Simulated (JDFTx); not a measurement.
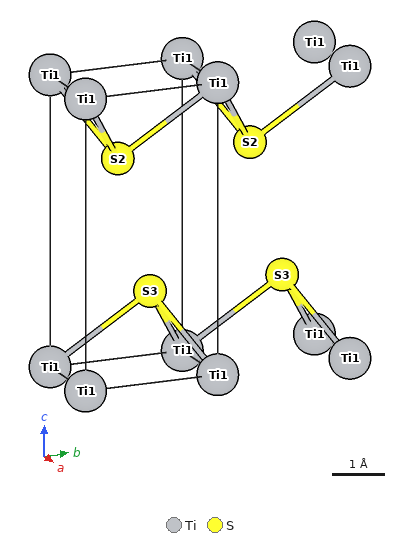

Fig. 1: The input geometry (ball-and-stick view of the cell of the calculation, repeated 1 × 2 × 1, seen slightly off an axis; atoms are numbered from 1 in the order of the input). Near neighbours in the crystal (not all of them lie inside the picture): Ti has 6 S at 2.43 Å; S has 3 Ti at 2.43 Å.

TiS$_{2}$: band-structure run

System: TiS$_{2}$ (P-3m1, 3 atoms in the cell).
Method: Kohn-Sham DFT of a periodic cell, LDA, PseudoDojo-SR-LDA-0.4.1-standard, no spin polarisation (JDFTx 1.7.0 (patched build)).

The structure derives from an entry of the Crystallography Open Database.

## Input
```
include TiS2.lattice
coords-type Lattice
include TiS2.ionpos

ion-species pseudo/Ti.upf
ion-species pseudo/S.upf
elec-cutoff 42 336
elec-ex-corr lda-PW
elec-smearing Fermi 0.0018374661
elec-n-bands 18
electronic-minimize nIterations 30 energyDiffThreshold 1e-06
davidson-band-ratio 1.3
forces-output-coords Cartesian
include path.kpoints
symmetries none
fix-electron-density run.$VAR

dump-name bands.$VAR
dump End Ecomponents EigStats BandEigs Kpoints Forces
```

## File TiS2.lattice
```
lattice \
    6.4477455372    -3.2238727686     0.0000000000 \
    0.0000000000     5.5839114323     0.0000000000 \
    0.0000000000     0.0000000000    10.7619902797
```

## File TiS2.ionpos
```
ion Ti     0.0000000000     0.0000000000     0.0000000000 1
ion S      0.6666666667     0.3333333333     0.7500000000 1
ion S      0.3333333333     0.6666666667     0.2500000000 1
```

## File path.kpoints
```
kpoint +0.0000000000 +0.0000000000 +0.0000000000 0.020000000000
kpoint +0.0833333333 +0.0000000000 +0.0000000000 0.020000000000
kpoint +0.1666666667 +0.0000000000 +0.0000000000 0.020000000000
kpoint +0.2500000000 +0.0000000000 +0.0000000000 0.020000000000
kpoint +0.3333333333 +0.0000000000 +0.0000000000 0.020000000000
kpoint +0.4166666667 +0.0000000000 +0.0000000000 0.020000000000
kpoint +0.5000000000 +0.0000000000 +0.0000000000 0.020000000000
kpoint +0.4444444444 +0.1111111111 +0.0000000000 0.020000000000
kpoint +0.3888888889 +0.2222222222 +0.0000000000 0.020000000000
kpoint +0.3333333333 +0.3333333333 +0.0000000000 0.020000000000
kpoint +0.2916666667 +0.2916666667 +0.0000000000 0.020000000000
kpoint +0.2500000000 +0.2500000000 +0.0000000000 0.020000000000
kpoint +0.2083333333 +0.2083333333 +0.0000000000 0.020000000000
kpoint +0.1666666667 +0.1666666667 +0.0000000000 0.020000000000
kpoint +0.1250000000 +0.1250000000 +0.0000000000 0.020000000000
kpoint +0.0833333333 +0.0833333333 +0.0000000000 0.020000000000
kpoint +0.0416666667 +0.0416666667 +0.0000000000 0.020000000000
kpoint +0.0000000000 +0.0000000000 +0.0000000000 0.020000000000
kpoint +0.0000000000 +0.0000000000 +0.1666666667 0.020000000000
kpoint +0.0000000000 +0.0000000000 +0.3333333333 0.020000000000
kpoint +0.0000000000 +0.0000000000 +0.5000000000 0.020000000000
kpoint +0.0714285714 +0.0000000000 +0.5000000000 0.020000000000
kpoint +0.1428571429 +0.0000000000 +0.5000000000 0.020000000000
kpoint +0.2142857143 +0.0000000000 +0.5000000000 0.020000000000
kpoint +0.2857142857 +0.0000000000 +0.5000000000 0.020000000000
kpoint +0.3571428571 +0.0000000000 +0.5000000000 0.020000000000
kpoint +0.4285714286 +0.0000000000 +0.5000000000 0.020000000000
kpoint +0.5000000000 +0.0000000000 +0.5000000000 0.020000000000
kpoint +0.4583333333 +0.0833333333 +0.5000000000 0.020000000000
kpoint +0.4166666667 +0.1666666667 +0.5000000000 0.020000000000
kpoint +0.3750000000 +0.2500000000 +0.5000000000 0.020000000000
kpoint +0.3333333333 +0.3333333333 +0.5000000000 0.020000000000
kpoint +0.2962962963 +0.2962962963 +0.5000000000 0.020000000000
kpoint +0.2592592593 +0.2592592593 +0.5000000000 0.020000000000
kpoint +0.2222222222 +0.2222222222 +0.5000000000 0.020000000000
kpoint +0.1851851852 +0.1851851852 +0.5000000000 0.020000000000
kpoint +0.1481481481 +0.1481481481 +0.5000000000 0.020000000000
kpoint +0.1111111111 +0.1111111111 +0.5000000000 0.020000000000
kpoint +0.0740740741 +0.0740740741 +0.5000000000 0.020000000000
kpoint +0.0370370370 +0.0370370370 +0.5000000000 0.020000000000
kpoint +0.0000000000 +0.0000000000 +0.5000000000 0.020000000000
kpoint +0.5000000000 +0.0000000000 +0.5000000000 0.020000000000
kpoint +0.5000000000 +0.0000000000 +0.3333333333 0.020000000000
kpoint +0.5000000000 +0.0000000000 +0.1666666667 0.020000000000
kpoint +0.5000000000 +0.0000000000 +0.0000000000 0.020000000000
kpoint +0.3333333333 +0.3333333333 +0.0000000000 0.020000000000
kpoint +0.3333333333 +0.3333333333 +0.1250000000 0.020000000000
kpoint +0.3333333333 +0.3333333333 +0.2500000000 0.020000000000
kpoint +0.3333333333 +0.3333333333 +0.3750000000 0.020000000000
kpoint +0.3333333333 +0.3333333333 +0.5000000000 0.020000000000
```

Run on 1 thread of Intel Xeon (Sapphire Rapids), 176 GiB of memory available, shared host.

Launched with:
```bash
jdftx -c 1 -i bands.in -o bands.out
```

## What the program printed
```
*************** JDFTx 1.7.0 (patched build) ***************

Input parsed successfully to the following command list (including defaults):
[... the input with its defaults ...]

---------- Initializing the Grid ----------
R =
[      6.44775     -3.22387            0  ]
[            0      5.58391            0  ]
[            0            0       10.762  ]
unit cell volume = 387.471
G =
[   0.974478   0.562615         -0  ]
[          0    1.12523          0  ]
[          0         -0   0.583831  ]
Minimum fftbox size, Smin = [  56  56  92  ]
Chosen fftbox size, S = [  56  56  96  ]

---------- Initializing tighter grid for wavefunction operations ----------
R =
[      6.44775     -3.22387            0  ]
[            0      5.58391            0  ]
[            0            0       10.762  ]
unit cell volume = 387.471
G =
[   0.974478   0.562615         -0  ]
[          0    1.12523          0  ]
[          0         -0   0.583831  ]
Minimum fftbox size, Smin = [  40  40  64  ]
Chosen fftbox size, S = [  40  40  64  ]

---------- Exchange Correlation functional ----------
Initalized Slater LDA exchange.
Initalized Perdew-Wang LDA correlation.

---------- Setting up pseudopotentials ----------
Width of ionic core gaussian charges (only for fluid interactions / plotting) set to 0

Reading pseudopotential file 'pseudo/Ti.upf':
  'Ti' pseudopotential, 'SLA  PW   NOGX NOGC' functional
  Generated using ONCVPSP code by D. R. Hamann
  12 valence electrons, 4 orbitals, 6 projectors, 1001 radial grid points, with lMax = 2
    3S    l: 0   occupation:  2.0   eigenvalue: -2.288285
    3P    l: 1   occupation:  6.0   eigenvalue: -1.425511
    3D    l: 2   occupation:  2.0   eigenvalue: -0.164055
    4S    l: 0   occupation:  2.0   eigenvalue: -0.168820
  Core radius for overlap checks: 1.61 bohrs.

Reading pseudopotential file 'pseudo/S.upf':
  'S' pseudopotential, 'SLA  PW   NOGX NOGC' functional
  Generated using ONCVPSP code by D. R. Hamann
  6 valence electrons, 2 orbitals, 6 projectors, 1001 radial grid points, with lMax = 2
    3S    l: 0   occupation:  2.0   eigenvalue: -0.635064
    3P    l: 1   occupation:  4.0   eigenvalue: -0.261175
  Core radius for overlap checks: 1.67 bohrs.

Initialized 2 species with 3 total atoms.

Folded 50 k-points by 1x1x1 to 50 k-points.

---------- Setting up k-points, bands, fillings ----------
No reducable k-points.
Computing the number of bands and number of electrons
Calculating initial fillings.
nElectrons:  24.000000   nBands: 18   nStates: 50

----- Setting up reduced wavefunction bases (one per k-point) -----
average nbasis = 5039.620 , ideal nbasis = 5037.406

---------- Setting up ewald sum ----------
Optimum gaussian width for ewald sums = 2.421788 bohr.
Real space sum over 1521 unit cells with max indices [  6  6  4  ]
Reciprocal space sum over 2873 terms with max indices [  6  6  8  ]

---------- Allocating electronic variables ----------
Reading n from file 'run.n' ... done
Initializing wave functions:  linear combination of atomic orbitals

----------- Band structure minimization -------------
Minimization will be done independently for each quantum number.

---- Minimization of quantum number:     0  [ +0.0000000 +0.0000000 +0.0000000 ]  0.040000000 ----
BandDavidson: Iter:   0  Eband: -0.056494706028231
BandDavidson: Iter:   1  Eband: -0.061300624049131  dEband: -4.805918e-03
BandDavidson: Iter:   2  Eband: -0.062323998262753  dEband: -1.023374e-03
BandDavidson: Iter:   3  Eband: -0.062873514248730  dEband: -5.495160e-04
[... 841 lines of inner loops ...]
BandDavidson: Iter:   8  Eband: -0.067606105442335  dEband: -2.346884e-06
BandDavidson: Iter:   9  Eband: -0.067607025666941  dEband: -9.202246e-07
BandDavidson: Converged (dEband<1.000000e-06)
	FillingsUpdate:  mu: +0.281222790  nElectrons: 24.000000
WARNING: these k-points are no uniform mesh, so that mu and the fillings of partly filled bands are only those of these points: take mu from the calculation that made the density or potential.

Dumping 'bands.eigStats' ...
	eMin: -1.816953 at state 0 ( [ +0.000000 +0.000000 +0.000000 ] spin 0 )
	HOMO: +0.280613 at state 18 ( [ +0.000000 +0.000000 +0.166667 ] spin 0 )
	mu  : +0.281223
	LUMO: +0.282340 at state 0 ( [ +0.000000 +0.000000 +0.000000 ] spin 0 )
	eMax: +0.584261 at state 36 ( [ +0.148148 +0.148148 +0.500000 ] spin 0 )
	HOMO-LUMO gap: +0.001727
	Optical gap  : +0.003647 at state 0 ( [ +0.000000 +0.000000 +0.000000 ] spin 0 )
Done!
```

## Key numbers

```json
{"quantity": "outcome", "value": "converged"}
{"quantity": "space group (tolerance 0.01 Å)", "value": "P-3m1 (164)"}
{"quantity": "electrons treated", "value": "24"}
{"quantity": "Fermi energy of the self-consistent step", "value": "7.570 eV"}
{"quantity": "gap on the band path", "value": "0.00 eV"}
{"quantity": "wall time", "value": "61 s"}
{"quantity": "peak memory", "value": "0.14 GiB"}
```
